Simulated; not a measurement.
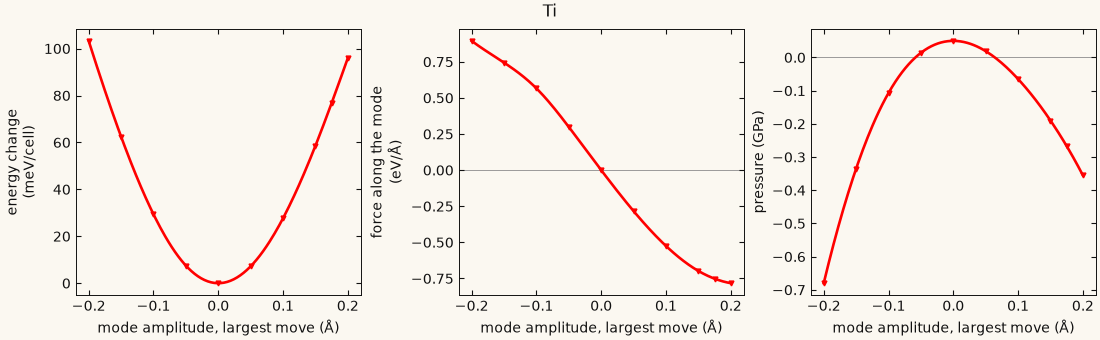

The picture above shows the energy change, force along the mode and pressure against mode amplitude for Ti, space group P6_3/mmc (No. 194).

The given structure:
```
CELL_PARAMETERS angstrom
2.93846 0.00000 0.00000
-1.46923 2.54478 0.00000
0.00000 0.00000 4.65063
ATOMIC_POSITIONS crystal
Ti 0.33333 0.66667 0.25000
Ti 0.66667 0.33333 0.75000
```

Displacement pattern for amplitude 1 (x, y, z for each atom, in the order of the cell):
```csv
atom,x,y,z
Ti1,0.71,0.71,0.00
Ti2,-0.71,-0.71,0.00
```

Method: a normal mode of the cell frozen into a crystal at growing amplitude, by plane-wave density functional theory with PAW datasets, free energies less that of the undisturbed cell, pressure positive in compression; scalar-relativistic. Level: PBE, no spin polarisation.

wave cutoff 420 eV; k mesh 24×24×14; occupations Gaussian; smearing width 0.15 eV; k shift (0, 0, 0) (mesh steps); start relaxed.

Does the undistorted structure sit at the bottom of the curve?

Yes: the energy rises on both sides of the starting structure, which is therefore a minimum along this path.

Read off the course of the force along the mode.

It falls from 0.89 eV/Å at mode amplitude −0.200 Å to −0.78 eV/Å at 0.200 Å, and changes sign near 0.000 Å.

The computed values:

```
mode amplitude, largest move (Å)  energy change (meV/cell)  force along the mode (eV/Å)  pressure (GPa)
                          -0.200                     103.3                         0.89          -0.680
                          -0.150                      62.5                         0.74          -0.335
                          -0.100                      29.4                         0.57          -0.107
                          -0.050                       7.5                         0.30           0.014
                           0.000                       0.0                         0.00           0.050
                           0.050                       7.2                        -0.28           0.019
                           0.100                      27.7                        -0.53          -0.065
                           0.150                      58.6                        -0.70          -0.190
                           0.175                      76.8                        -0.75          -0.267
                           0.200                      96.0                        -0.78          -0.355
```

Time and hardware: 10 of the runs behind this (PBE single point; inputs of 2 atoms) took 17 to 30 s of wall time each (median 26 s), on 1 to 2 threads of Arm Neoverse V1 or Arm Neoverse V2. Launch command of the longest: `dft run input.yaml --threads 2 --pin off --max-ram 5120MiB --backend cpu --events-out ev --progress --plain --runs-dir out`. The hosts were shared with other jobs. The program was a development build.
